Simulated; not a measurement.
The coordinates of a crystal:

```xyz
6
Lattice="5.0790 0.0000 0.0000 -2.5395 4.3985 0.0000 0.0000 0.0000 3.0310" Properties=species:S:1:pos:R:3 pbc="T T T"
Co    2.5395    0.0000    1.5155
Co    1.2697    2.1993    1.5155
Co    3.8092    2.1993    1.5155
Sm    0.0000    0.0000    0.0000
B     0.0000    2.9324    0.0000
B     2.5395    1.4662    0.0000
```

Q: Work out the structure from the coordinates.

A: The material is SmCo₃B₂. Space group P6/mmm (No. 191), lattice primitive hexagonal. The structure is of the kind named CeCo₃B₂ type. The cell has 6 atoms, namely 1 Sm, 3 Co, 2 B. The Sm atoms are each bonded to twelve Co and six B (2.96 Å to Co, 2.93 Å to B). The neighbours of B are six Co and three Sm (2.11 Å to Co, 2.93 Å to Sm). Some metal-metal contacts may not be counted. The bonds build a three-dimensional framework.

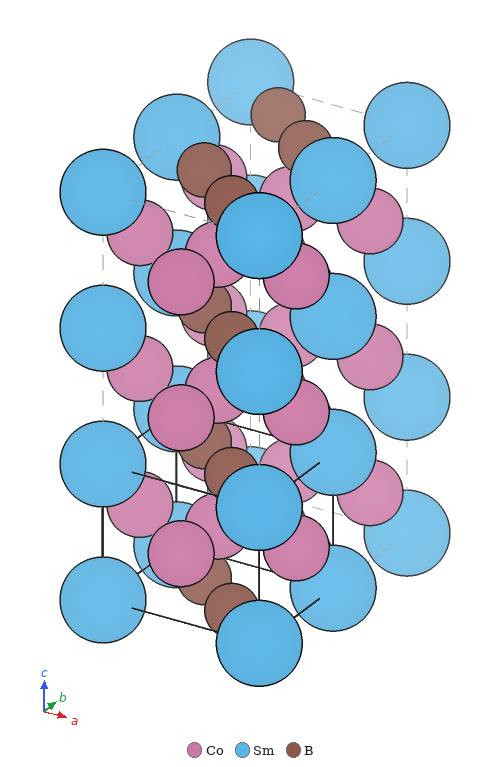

Structure drawing (spheres-only), viewed slightly off an axis. Solid lines give the conventional unit cell, repeated here 1×2×3 times.

Provenance: a structure as deposited in the Crystallography Open Database. Earlier steps of the study may have refined or changed the cell and positions. An electronic-structure calculation with the program was run on it.

At this level of theory the cell isn't at rest (compressed, at 19 GPa), so its distances can differ from those at equilibrium, the more so the softer the solid.

Run time: the run behind this (6 atoms in its input) took 17 s of wall time on 2 threads (processor not recorded). The program was a development build.
